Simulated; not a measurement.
# LaMnO3: what the fields show

The calculation's input:

```
crystal:
  lattice:
    - [2.7746864, 1.60196594, 4.46912861]
    - [-2.7746864, 1.60196594, 4.46912861]
    - [0.0, -3.20393188, 4.46912861]
  atoms:
    - { symbol: La, position: [0.25, 0.25, 0.25] }
    - { symbol: La, position: [0.75, 0.75, 0.75] }
    - { symbol: Mn, position: [0.0, 0.0, 0.0], spin: 3.37 }
    - { symbol: Mn, position: [0.5, 0.5, 0.5], spin: 3.37 }
    - { symbol: O, position: [0.7052, 0.7948, 0.25] }
    - { symbol: O, position: [0.25, 0.7052, 0.7948] }
    - { symbol: O, position: [0.7948, 0.25, 0.7052] }
    - { symbol: O, position: [0.2948, 0.2052, 0.75] }
    - { symbol: O, position: [0.75, 0.2948, 0.2052] }
    - { symbol: O, position: [0.2052, 0.75, 0.2948] }
basis:
  ecutwfc: 420
kpoints:
  mp_grid: { grid: [9, 9, 9] }
hamiltonian:
  xc: pbesol
scf:
  occupations: { method: gaussian, width: 0.05 }
  lower_state_search: "off"
output:
  forces: true
  stress: true
  eigenvalues: true
  populations: true
  write_density: true
  write_potential: true
  elf: true
  volumetric_format: npy
magnetization:
  spin_polarized: true
relax:
  adjacent_minimum: "off"
  f_tol: 0.005
  max_steps: 80
  cell: { stress_tol: 0.05 }
```

Command:

```sh
dft run input.yaml --threads 8 --pin off --max-ram 14336MiB --backend cpu --events-out ev --progress --plain --runs-dir out
```

Below, planes, directions and counts refer to the conventional cell (a = 5.50 Å, b = 5.50 Å, c = 13.19 Å, α = 90.00°, β = 90.00°, γ = 120.00°).

The fields are those of the run's last geometry, not of the input's.

Space group R-3c; spin-polarised.

Method: DFT PBEsol, scalar-relativistic, plane waves, PAW.

The density is the valence pseudo-density of a PAW calculation; it isn't the true density close to the nuclei.

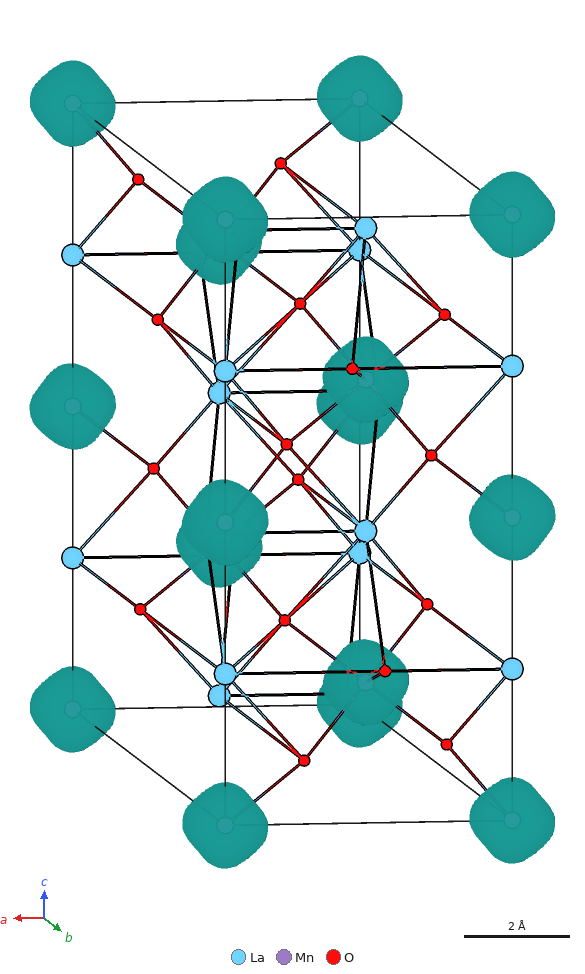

Figure 1. Isosurface of the magnetisation density (up minus down) at +0.3 e/Å³ (teal), seen at an oblique angle. Sticks mark near contacts.

### Where is the spin, and how is it ordered?

The spin density sits on Mn: +2.9 μB (×6) in one cell of 30 atoms, with smaller moments on other sites: O (up to +0.07 μB): parallel moments (a ferromagnetic arrangement) in this solution. The cell of the calculation (10 atoms) carries 7.3 μB of net spin moment.

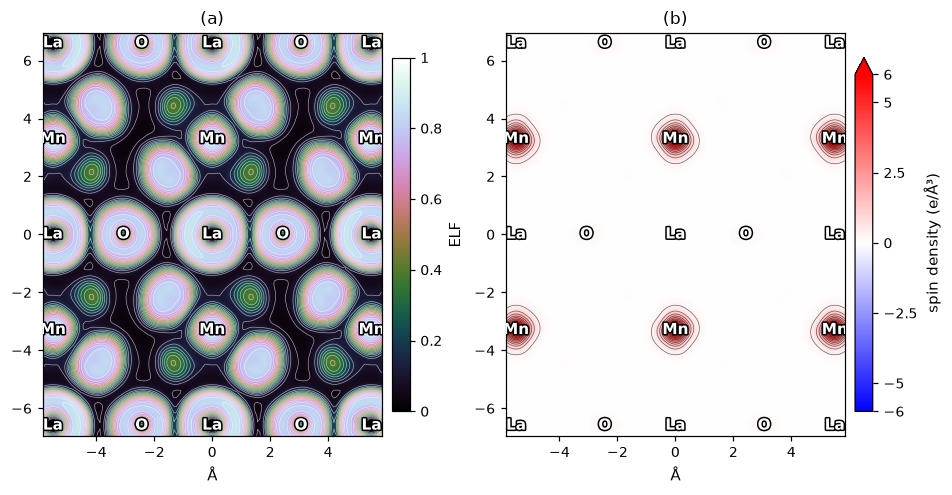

Figure 2. (a) electron localisation function; (b) spin density on the (010) plane of the conventional cell.

### Read the bonding off the picture.

- The plane passes through La, Mn and O nuclei.
- Atoms just off the plane (O, 0.5 Å away) can leave unmarked features too.
- La–O (2.43 Å): the ELF is about 0.25 at the midpoint; no shared electron pair shows on this line.
- The features right at La and Mn lie inside the PAW spheres, where the map follows smoothed inner orbitals and isn't to be read closely.

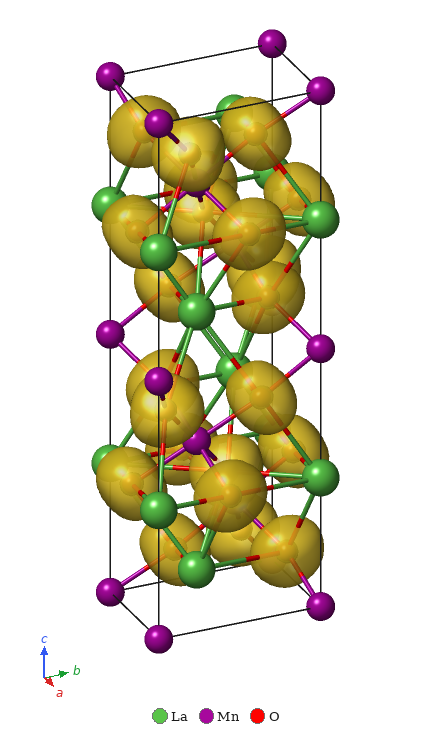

Figure 3. Isosurface of the ELF at 0.6 (yellow), seen slightly off an axis. Only the valence region is drawn (cores and ρ < 0.01 e/Å³ removed). Sticks mark near contacts.

### Where are the electrons localised?

The ELF exceeds this value in 18 regions wrapped around O (the valence shell of each), counted in one cell of 30 atoms. Regions shared between cells count once.


Mn–O (1.96 Å): the ELF peaks at about 0.80 in the valence shell of O, 0.6 Å from its nucleus, and is about 0.20 at the midpoint (no shared electron pair shows on this line).

### Does the calculation give a band gap?

It is metallic or semimetallic at this level of theory: no gap opens; semilocal functionals without U, or without the true magnetic order, often close the gap of such compounds.

Time and hardware: the PBEsol cell relaxation behind this (10 atoms in its input) took 85 s (wall time) on 8 threads of AMD EPYC 7R43 (Zen 3), with a peak memory of 1.3 GiB. The host was shared, and the program was a development build.
